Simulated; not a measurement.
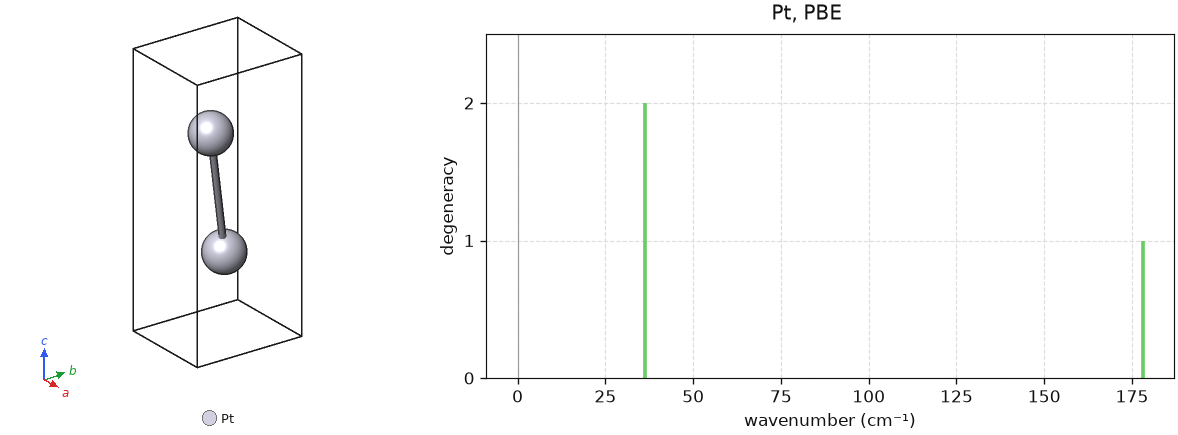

The picture above shows the zone-centre optical phonon frequencies (the three acoustic modes are left out) for Pt, space group P6_3/mmc (No. 194). The conventional cell is drawn beside the plot.

Structure:
```yaml
crystal:
  lattice:
    - [2.75762, 0.00000, 0.00000]
    - [-1.37881, 2.38817, 0.00000]
    - [0.00000, 0.00000, 4.70064]
  atoms:
    - { symbol: Pt, position: [0.66667, 0.33333, 0.75000] }
    - { symbol: Pt, position: [0.33333, 0.66667, 0.25000] }
```

Computed with an electronic-structure code: harmonic phonon frequencies at the zone centre with atoms at rest in the given cell, without the long-range term of polar modes, the three translations left out, imaginary frequencies are negative; plane waves with PAW datasets, Γ-centred k mesh. Level: PBE, no spin polarisation.

- wave cutoff: 420 eV
- k mesh: 18×18×10
- occupations: Fermi–Dirac
- smearing width: 0.15 eV
- volume relative to the relaxed cell: 0.98
- phonon method: linear response

### Are there unstable modes?

No frequency is imaginary, so the structure is stable to these displacements (zone-boundary modes weren't tested here).

### What is the highest frequency?

The highest mode lies at 178.0 cm⁻¹.

### List the optical modes with their degeneracies.

36.4 (×2), 178.0 cm⁻¹.

Limits of the calculation: metal sensitive to the k mesh.

The PBE phonon run behind this took 90 s on one thread of Arm Neoverse V1, with a peak memory of 1.2 GiB. Launch command: `dft run input.yaml --threads 1 --pin off --max-ram 3072MiB --backend cpu --events-out ev --progress --plain --runs-dir out`. The host was shared, so the time is rough. The program was a development build.
